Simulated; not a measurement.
**Run report: In$_{16}$O$_{23}$ (charge +2), geometry relaxation (part 1 of 4)**

The run: geometry relaxation of In$_{16}$O$_{23}$ (defect cell, 39 atoms in the cell, total charge +2). Method and program: DFT PBEsol, scalar-relativistic, plane waves, PAW, spin-polarised.

The structure derives from a Materials Project entry. It belongs to a series of runs on one base structure; here: V_O, charge +2, atoms relaxed at the host's cell.

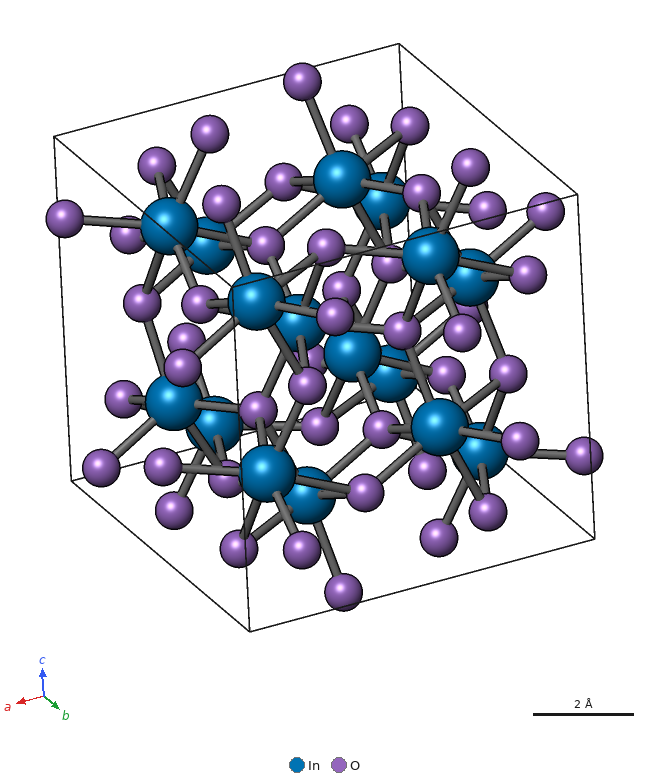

**Figure 1.** The starting structure (ball-and-stick view of the cell of the calculation, seen at an oblique angle; bonded neighbours outside the cell are drawn too). An atom can appear more than once, as a periodic image. Near neighbours in the periodic cell (some may lie outside the picture): In has 6 O at 2.11 to 2.31 Å; In has 5 O at 2.06 to 2.24 Å; O has 4 In at 2.06 to 2.31 Å.

**Key numbers**

- outcome: converged
- electrons treated: 344
- free energy: −101329.0012 eV
- Fermi energy: 9.512 eV
- gap on the k-point mesh: 1.97 eV
- net moment of the cell: 0.00 μB
- integrated absolute moment: 0.00 μB
- final volume: 510.08 Å³
- largest force (length of the vector) at the end: 0.005 eV/Å
- hardware: 8 threads of Arm Neoverse V1, 24 GiB of memory available, shared host
- wall time: 2 min (CPU time 15 min)
- peak memory: 3.9 GiB

**Notes**

Warnings of the run: starting moments were lost or changed. The cell is charged and computed with a neutralising background, so its energy and pressure depend on the cell and aren't those of a real crystal.

**The input**
```yaml
crystal:
  lattice:
    - [-5.5124373969, -3.182607215, 4.8456980282]
    - [5.5124373969, -3.182607215, 4.8456980282]
    - [0.0, 6.36521443, 4.8456980282]
  atoms:
    - { symbol: In, position: [0.6415743074, 0.6414769665, 0.6427587589] }
    - { symbol: In, position: [0.1416963541, 0.1418294203, 0.6432995255] }
    - { symbol: In, position: [0.1438888544, 0.6475164008, 0.1396825272] }
    - { symbol: In, position: [0.6490972784, 0.1358123998, 0.1277510055], spin: 0.5 }
    - { symbol: In, position: [0.8607012272, 0.8521926269, 0.8565004516] }
    - { symbol: In, position: [0.3570742863, 0.3578798711, 0.8586799809] }
    - { symbol: In, position: [0.3576281636, 0.858239035, 0.3588025986] }
    - { symbol: In, position: [0.8718213354, 0.3620542974, 0.3534696389], spin: 0.5 }
    - { symbol: In, position: [0.3526834054, 0.3584819548, 0.3531831001], spin: 0.5 }
    - { symbol: In, position: [0.857399018, 0.8571203828, 0.358743498] }
    - { symbol: In, position: [0.8593659215, 0.3605220713, 0.8596496678] }
    - { symbol: In, position: [0.3589316499, 0.8568726514, 0.8559164816] }
    - { symbol: In, position: [0.1407254905, 0.1391966676, 0.1410150985] }
    - { symbol: In, position: [0.6416326458, 0.6425870298, 0.1429861075] }
    - { symbol: In, position: [0.646746992, 0.1417779061, 0.6501993128], spin: 0.5 }
    - { symbol: In, position: [0.1444647485, 0.6428422478, 0.6414491373] }
    - { symbol: O, position: [0.1017510279, 0.7499338576, 0.3966585292] }
    - { symbol: O, position: [0.1025418002, 0.249850722, 0.8978325224] }
    - { symbol: O, position: [0.6037241558, 0.7497774275, 0.8986335682] }
    - { symbol: O, position: [0.2494188047, 0.396420063, 0.6006477909] }
    - { symbol: O, position: [0.7492101536, 0.8972661087, 0.60167425] }
    - { symbol: O, position: [0.7454299374, 0.3925306322, 0.1098230063] }
    - { symbol: O, position: [0.252025693, 0.8986175408, 0.1017020633] }
    - { symbol: O, position: [0.3987007988, 0.6024458438, 0.2511682543] }
    - { symbol: O, position: [0.8905496461, 0.1071875634, 0.2549535993] }
    - { symbol: O, position: [0.8986740149, 0.6011006294, 0.7483512952] }
    - { symbol: O, position: [0.3997313001, 0.1032924617, 0.7509542193] }
    - { symbol: O, position: [0.3984741737, 0.7498587344, 0.6019077761] }
    - { symbol: O, position: [0.8941053755, 0.2512004634, 0.5972398341] }
    - { symbol: O, position: [0.8965489824, 0.7498501942, 0.1038328757] }
    - { symbol: O, position: [0.4031328384, 0.2485066348, 0.1062708643] }
    - { symbol: O, position: [0.6030673727, 0.39531769, 0.7497183363] }
    - { symbol: O, position: [0.1035053728, 0.8976342103, 0.7493314919] }
    - { symbol: O, position: [0.1069810795, 0.398982792, 0.2412094406] }
    - { symbol: O, position: [0.6026597817, 0.9025877331, 0.2538125827] }
    - { symbol: O, position: [0.7465560442, 0.5971159979, 0.3977278324] }
    - { symbol: O, position: [0.2506575146, 0.104392199, 0.3973091832] }
    - { symbol: O, position: [0.2510473787, 0.6020736879, 0.8968720214] }
    - { symbol: O, position: [0.7591693898, 0.1007243929, 0.8934034246] }
  host:
    lattice:
      - [2.7562186985, 1.5913036075, 4.8456980282]
      - [-2.7562186985, 1.5913036075, 4.8456980282]
      - [0.0, -3.182607215, 4.8456980282]
    atoms:
      - { symbol: In, position: [0.642552798, 0.642552798, 0.642552798] }
      - { symbol: In, position: [0.857447202, 0.857447202, 0.857447202] }
      - { symbol: In, position: [0.357447202, 0.357447202, 0.357447202] }
      - { symbol: In, position: [0.142552798, 0.142552798, 0.142552798] }
      - { symbol: O, position: [0.0458555564, 0.75, 0.4541444436] }
      - { symbol: O, position: [0.75, 0.4541444436, 0.0458555564] }
      - { symbol: O, position: [0.4541444436, 0.0458555564, 0.75] }
      - { symbol: O, position: [0.9541444436, 0.25, 0.5458555564] }
      - { symbol: O, position: [0.5458555564, 0.9541444436, 0.25] }
      - { symbol: O, position: [0.25, 0.5458555564, 0.9541444436] }
total_charge: 2
basis:
  ecutwfc: 420
  xc_grid: 2
kpoints:
  mp_grid: { grid: [2, 2, 2], shift: [0.5, 0.5, 0.5] }
hamiltonian:
  xc: pbesol
scf:
  occupations: { method: gaussian, width: 0.02 }
  lower_state_search: "off"
output:
  forces: true
  stress: false
  eigenvalues: true
  populations: true
  charged_corrections:
    defect_position: [0.60207222, 0.25, 0.39792778]
    epsilon: [[12.1909, 0.0, 0.0], [0.0, 12.1909, 0.0], [0.0, 0.0, 15.1836]]
  write_density: true
  write_potential: true
  elf: true
  volumetric_format: npy
magnetization:
  spin_polarized: true
relax:
  adjacent_minimum: "off"
  f_tol: 0.03
  max_steps: 40
```

Launch command:
```bash
dft run input.yaml --threads 8 --pin off --max-ram 16384MiB --backend cpu --events-out ev --progress --plain --runs-dir out
```

**The program's output**
```
Engine: dft, aarch64-unknown-linux-gnu
Pseudopotentials: kind: paw
Pseudopotential: In, paw, valence charge 13, recommended cutoff 420 eV (normal), In.paw
Pseudopotential: O, paw, valence charge 6, recommended cutoff 420 eV (normal), O.paw
Functional definition: PBEsol
  exchange = pbesol_x
  correlation = pbesol_c
Crystal: 39 atoms, lattice volume = 510.075 Å³
Basis set: ecut = 420 eV, 10049 PW (Γ), exchange–correlation on 108×108×108 points (8 copies of the dense FFT grid, shifted against one another)
Bands: 212, of which v1, the nominal top of the filled ones, is band 172 counted from 1 (171 counted from 0)
Symmetry: 1 space group operations
Space group: P1 (ITA 1), of the structure as read, at distance tolerance 8.0e-5 Å
Magnetic group: BNS 1.1 (UNI 1), of the structure as read, at distance tolerance 8.0e-5 Å
k-points: 4 of 8 (time reversal used)
Non-local potential: In, projectors of the file, l = 0: 2, l = 1: 2, l = 2: 2, l = 3: 2
Non-local potential: O, projectors of the file, l = 0: 2, l = 1: 2, l = 2: 1
PAW form: soft (Blöchl's): semilocal exchange-correlation on the pseudo side does not see the compensation charge
PAW frozen core: In, regenerated for the run's functional, and the local potential with it (the file was generated under x = pbe(κ = 0.804, μ = 0.2195149727645171), c = pbe(β = 0.06672455060314922))
PAW frozen core: O, regenerated for the run's functional, and the local potential with it (the file was generated under x = pbe(κ = 0.804, μ = 0.2195149727645171), c = pbe(β = 0.06672455060314922))
PAW one-centre angular grid: In, 590 points (default); XC on 64 Gauss nodes
PAW one-centre angular grid: O, 110 points (default); XC on 64 Gauss nodes
Initial density: superposition of atomic densities (chi_scale 0.1, normalization cell, long waves kept (reshape's long-wave potential 0.19 eV rms))
Starting moments: Σ|m| = 2 μB on 4 of 39 sites
Initial wavefunctions: pseudopotential atomic-orbital guess
Functional: x = pbesol(κ = 0.804, μ = 0.12345679012345678), c = pbesol(β = 0.046)
SCF iter   1: F=—  HF=-101335.843308 eV  |F-HF|=—  |Δ(HF+E_count)|=         —  Δρ=4.32e-2 (↑3.53e-2 ↓4.32e-2)  dr2=2.04e1  dr2_m=6.03e-1  M=0.000 μB ∫|m|=0.156 μB  β_m=0.30  ethr=3.10e-3  ⟨swp⟩=6.0  Hψ=6243  notcnv=0  defer=9
preconditioner: auto → Resta (q_TF=auto, 2.555 Å⁻¹)  ε∞=4.3  [insulator: Δε(μ)=1.964 eV  Ē_g=16.669 eV  σ=0.020 eV  W_gap=1.00  n_scr=152 (ndim 8)  ℏωp=30.5 eV  f_vac=0.000  D(μ)=0.00/eV (n_scr^D=0)  ε∞_Penn≈4.3]
spin=Collinear: Resta preconditioning applied to the charge; magnetization (m = ρ↑ − ρ↓) channel mixes plain (no charge-response kernel on spin).
SCF iter   2: F=—  HF=-101332.105870 eV  |F-HF|=—  |Δ(HF+E_count)|=    3.74e0  Δρ=2.93e-2 (↑2.40e-2 ↓2.93e-2)  dr2=9.68e0  dr2_m=2.97e-1  M=0.000 μB ∫|m|=0.122 μB  β_m=0.30  ethr=3.10e-3  ⟨swp⟩=2.0  Hψ=1984  notcnv=0  defer=288
SCF iter   3: F=—  HF=-101328.741613 eV  |F-HF|=—  |Δ(HF+E_count)|=    3.36e0  Δρ=8.20e-3 (↑8.20e-3 ↓7.34e-3)  dr2=3.89e-1  dr2_m=1.48e-1  M=0.000 μB ∫|m|=0.095 μB  β_m=0.30  ethr=2.81e-3  ⟨swp⟩=2.0  Hψ=2632  notcnv=0  defer=288
SCF iter   4: F=—  HF=-101328.691151 eV  |F-HF|=—  |Δ(HF+E_count)|=   5.05e-2  Δρ=4.91e-3 (↑4.91e-3 ↓4.41e-3)  dr2=1.23e-1  dr2_m=7.34e-2  M=0.000 μB ∫|m|=0.073 μB  β_m=0.30  ethr=1.13e-4  ⟨swp⟩=3.0  Hψ=2800  notcnv=0  defer=288
SCF iter   5: F=—  HF=-101328.716814 eV  |F-HF|=—  |Δ(HF+E_count)|=   2.57e-2  Δρ=3.20e-3 (↑3.20e-3 ↓2.85e-3)  dr2=2.01e-2  dr2_m=3.65e-2  M=0.000 μB ∫|m|=0.057 μB  β_m=0.30  ethr=3.59e-5  ⟨swp⟩=2.0  Hψ=1992  notcnv=0  defer=288
SCF iter   6: F=—  HF=-101328.726575 eV  |F-HF|=—  |Δ(HF+E_count)|=   9.76e-3  Δρ=2.06e-3 (↑2.05e-3 ↓2.06e-3)  dr2=4.22e-3  dr2_m=1.82e-2  M=0.000 μB ∫|m|=0.044 μB  β_m=0.30  ethr=5.84e-6  ⟨swp⟩=3.0  Hψ=3096  notcnv=0  defer=288
Mixer restart at iter 6: flushing history
spin-set hold released at iteration 6 (site moments contracting): the magnetisation degrees of freedom join the quasi-Newton model from the next iteration; the mixer history was flushed
SCF iter   7: F=—  HF=-101328.727439 eV  |F-HF|=—  |Δ(HF+E_count)|=   8.64e-4  Δρ=1.48e-3 (↑1.48e-3 ↓1.44e-3)  dr2=2.54e-3  dr2_m=9.07e-3  M=0.000 μB ∫|m|=0.035 μB  β_m=0.65  ethr=1.23e-6  ⟨swp⟩=1.0  Hψ=1408  notcnv=0  defer=288
SCF iter   8: F=—  HF=-101328.729745 eV  |F-HF|=—  |Δ(HF+E_count)|=   2.31e-3  Δρ=1.24e-4 (↑1.24e-4 ↓1.07e-4)  dr2=2.74e-4  dr2_m=1.15e-5  M=0.000 μB ∫|m|=0.007 μB  β_m=0.70  ethr=7.39e-7  ⟨swp⟩=2.5  Hψ=2801  notcnv=0  defer=288
SCF iter   9: F=—  HF=-101328.729875 eV  |F-HF|=—  |Δ(HF+E_count)|=   1.29e-4  Δρ=8.84e-5 (↑7.67e-5 ↓8.84e-5)  dr2=1.41e-4  dr2_m=2.78e-6  M=0.000 μB ∫|m|=0.004 μB  β_m=0.71  ethr=7.95e-8  ⟨swp⟩=2.0  Hψ=2784  notcnv=0  defer=288
SCF iter  10: F=—  HF=-101328.729903 eV  |F-HF|=—  |Δ(HF+E_count)|=   2.86e-5  Δρ=3.42e-5 (↑3.42e-5 ↓3.21e-5)  dr2=2.76e-5  dr2_m=7.07e-7  M=0.000 μB ∫|m|=0.002 μB  β_m=0.81  ethr=4.10e-8  ⟨swp⟩=2.0  Hψ=2784  notcnv=0  defer=288
SCF iter  11: F=-101328.729913 eV  HF=-101328.729917 eV  |F-HF|=4.35e-6  |Δ(HF+E_count)|=   1.41e-5  Δρ=1.74e-5 (↑1.73e-5 ↓1.74e-5)  dr2=6.15e-6  dr2_m=6.73e-9  M=0.000 μB ∫|m|=0.000 μB  ethr=6.54e-9  ⟨swp⟩=17.0  Hψ=15695  notcnv=0
WARN: the starting moments were not kept: the SCF closed with an absolute magnetisation of 8.8e-5 μB, where they sum to 2 μB in size (4 sites). That is at most 0.1 of that sum. Measured as dr2_m measures the in/out step, that magnetisation stands 1.6e-10 eV from none, at or under the dr2_threshold of 2.3e-5 eV: it is no larger than a step whose dr2_m would equal this threshold. The system may hold no moment; this SCF shows only that its start led to no more than that. To try another start: raise the starting moments (crystal.atoms[].spin, magnetization.per_species, magnetization.initial_magnetization, or on a non-collinear deck that types none of these the spinor_matrix: blocks that start its atoms; where the total moment is fixed, keep their sum and leave initial_magnetization as it is; typed ones take the place of any that the run laid by itself, positive ones on a crystal's lanthanoids without a Hubbard term where scf.initial_density.shell_occupations: [] is typed) or, if the notice of its spin-set hold's release reads "site moments contracting" or "site moments show no strong build", lengthen the hold (scf.mixing.spin_hold: { on: { confirm: 4 } }). Each may lead to a state that holds a moment. A second SCF, from the converged charge density, with the starting moments and any scf.initial_density.shell_occupations laid on it anew, would have followed, and was not run: the deck does not ask for one (magnetization.retry_lost_moments is false, the default). To let it run, set magnetization.retry_lost_moments: true and run the deck again, where that key's refused combinations let it; where memory then withholds it, that run's warning says so.
SCF 1 converged in 11 iterations: F = -101328.729913 eV  dr2 = 6.15e-6
  greatest PAW one-centre occupation: 0.990 electrons in one spin orbital (limit 2), on the In atom at site 4 (counted from 0), in its partial waves of l = 2
relax step   1: F+E_penalty+E_count = -101328.72991289 eV  Δ(F+E_penalty+E_count) = +0.000e0 eV  max|allowed force component| = 1.250e0 eV/Å  Δτ_max = 0.0000 Å  (11 SCF iters, dr2 threshold 2.25e-5 eV, accepted)
Initial density: handed on by an earlier stage of this run
Starting moments: Σ|m| = 2 μB on 4 of 39 sites; this step starts from the density that it was given
Initial wavefunctions: those handed on with the density
iter 1 solved again at ethr=1.62e-4 eV; its pass at ethr=3.10e-3 eV (dr2=5.58e-1 eV) is discarded
SCF iter   1: F=—  HF=-101329.173975 eV  |F-HF|=—  |Δ(HF+E_count)|=         —  Δρ=7.96e-3 (↑4.18e-3 ↓7.96e-3)  dr2=5.57e-1  dr2_m=2.46e-2  M=0.000 μB ∫|m|=0.042 μB  β_m=0.30  ethr=1.62e-4  ⟨swp⟩=1.5  Hψ=6424  notcnv=0  defer=287
preconditioner: auto → Resta (q_TF=auto, 2.555 Å⁻¹)  ε∞=4.6  [insulator: Δε(μ)=2.030 eV  Ē_g=15.976 eV  σ=0.020 eV  W_gap=1.00  n_scr=152 (ndim 8)  ℏωp=30.5 eV  f_vac=0.032  D(μ)=0.00/eV (n_scr^D=0)  ε∞_Penn≈4.6]
spin=Collinear: Resta preconditioning applied to the charge; magnetization (m = ρ↑ − ρ↓) channel mixes plain (no charge-response kernel on spin).
SCF iter   2: F=—  HF=-101329.043159 eV  |F-HF|=—  |Δ(HF+E_count)|=   1.31e-1  Δρ=5.13e-3 (↑2.50e-3 ↓5.13e-3)  dr2=2.06e-1  dr2_m=1.27e-2  M=0.000 μB ∫|m|=0.033 μB  β_m=0.53  ethr=1.62e-4  ⟨swp⟩=2.0  Hψ=2632  notcnv=0  defer=288
SCF iter   3: F=—  HF=-101328.972776 eV  |F-HF|=—  |Δ(HF+E_count)|=   7.04e-2  Δρ=6.97e-4 (↑5.95e-4 ↓6.97e-4)  dr2=5.20e-3  dr2_m=5.88e-4  M=0.000 μB ∫|m|=0.011 μB  β_m=0.57  ethr=5.99e-5  ⟨swp⟩=3.0  Hψ=2654  notcnv=0  defer=288
SCF iter   4: F=—  HF=-101328.973589 eV  |F-HF|=—  |Δ(HF+E_count)|=   8.12e-4  Δρ=3.18e-4 (↑3.18e-4 ↓3.06e-4)  dr2=1.54e-3  dr2_m=9.47e-5  M=0.000 μB ∫|m|=0.006 μB  β_m=0.64  ethr=1.51e-6  ⟨swp⟩=2.0  Hψ=2908  notcnv=0  defer=288
SCF iter   5: F=—  HF=-101328.973633 eV  |F-HF|=—  |Δ(HF+E_count)|=   4.41e-5  Δρ=1.15e-4 (↑1.15e-4 ↓1.08e-4)  dr2=2.53e-4  dr2_m=3.78e-6  M=0.000 μB ∫|m|=0.002 μB  β_m=0.65  ethr=4.47e-7  ⟨swp⟩=2.0  Hψ=2600  notcnv=0  defer=288
SCF iter   6: F=-101328.973599 eV  HF=-101328.973610 eV  |F-HF|=1.13e-5  |Δ(HF+E_count)|=   2.26e-5  Δρ=3.94e-5 (↑3.88e-5 ↓3.94e-5)  dr2=4.02e-5  dr2_m=1.51e-7  M=0.000 μB ∫|m|=0.001 μB  ethr=2.84e-8  ⟨swp⟩=14.8  Hψ=15487  notcnv=0
the starting moments were not kept: the SCF closed with an absolute magnetisation of 6.0e-4 μB, where they sum to 2 μB in size (4 sites). That is at most 0.1 of that sum. Measured as dr2_m measures the in/out step, that magnetisation stands 2.0e-8 eV from none, at or under the dr2_threshold of 9.8e-5 eV: it is no larger than a step whose dr2_m would equal this threshold.
SCF 2 converged in 6 iterations: F = -101328.973599 eV  dr2 = 4.02e-5
relax step   2: F+E_penalty+E_count = -101328.97359882 eV  Δ(F+E_penalty+E_count) = -2.437e-1 eV  max|allowed force component| = 2.628e-1 eV/Å  Δτ_max = 0.1652 Å  (6 SCF iters, dr2 threshold 9.77e-5 eV, accepted)
```
